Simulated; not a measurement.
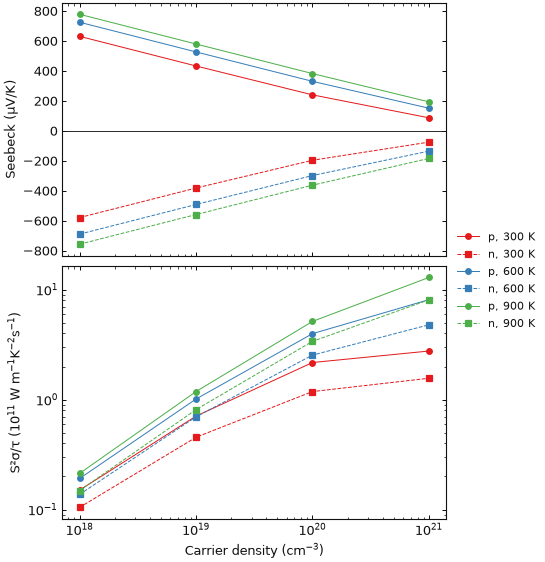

Seebeck coefficient and power factor over the relaxation time against doping (rigid bands, constant relaxation time).

System: HfO₂, space group Fm-3m, 3 atoms in the cell.

```
Hf O
1.0
     0.00000    2.54881    2.54881
     2.54881    0.00000    2.54881
     2.54881    2.54881    0.00000
Hf O
1 2
Direct
  0.00000 0.00000 0.00000
  0.25000 0.25000 0.25000
  0.75000 0.75000 0.75000
```

Level of theory: DFT PBE, scalar-relativistic, plane waves, PAW, no spin polarisation, 8×8×8 k mesh, 420 eV cutoff, Gaussian smearing of 0.02 eV.

> What are the Seebeck coefficients at 300 K and 10¹⁹ cm⁻³, and what do they say about the bands?

At 300 K and 10¹⁹ cm⁻³ the Seebeck coefficient is 433 μV/K for holes and −382 μV/K for electrons; the larger size for holes shows the larger density-of-states mass of the valence band.

> How does the Seebeck coefficient move with doping and temperature?

At 300 K it goes from 631 to 87 μV/K for holes and from −579 to −75 μV/K for electrons between 10¹⁸ cm⁻³ and 10²¹ cm⁻³, so its size falls as carriers are added. At 10¹⁹ cm⁻³ the hole value goes from 433 to 580 μV/K on heating to 900 K.

> Which case has the largest power factor over τ?

The largest power factor over τ is for p type at 10²¹ cm⁻³ and 900 K, about 13 × 10¹¹ W m⁻¹ K⁻² s⁻¹.

The bands are interpolated from a finite k mesh, so the values are approximate.

The run behind this (3 atoms in its input, 2 SCF iterations) took 9 min of wall time on one thread of Intel Xeon Platinum 8488C (Sapphire Rapids), with a peak memory of 1.2 GiB. The command was `dft run input.yaml --threads 1 --pin off --max-ram 3072MiB --backend cpu --events-out ev --progress --plain --runs-dir out`. The host was shared with other jobs. The program was a development build.
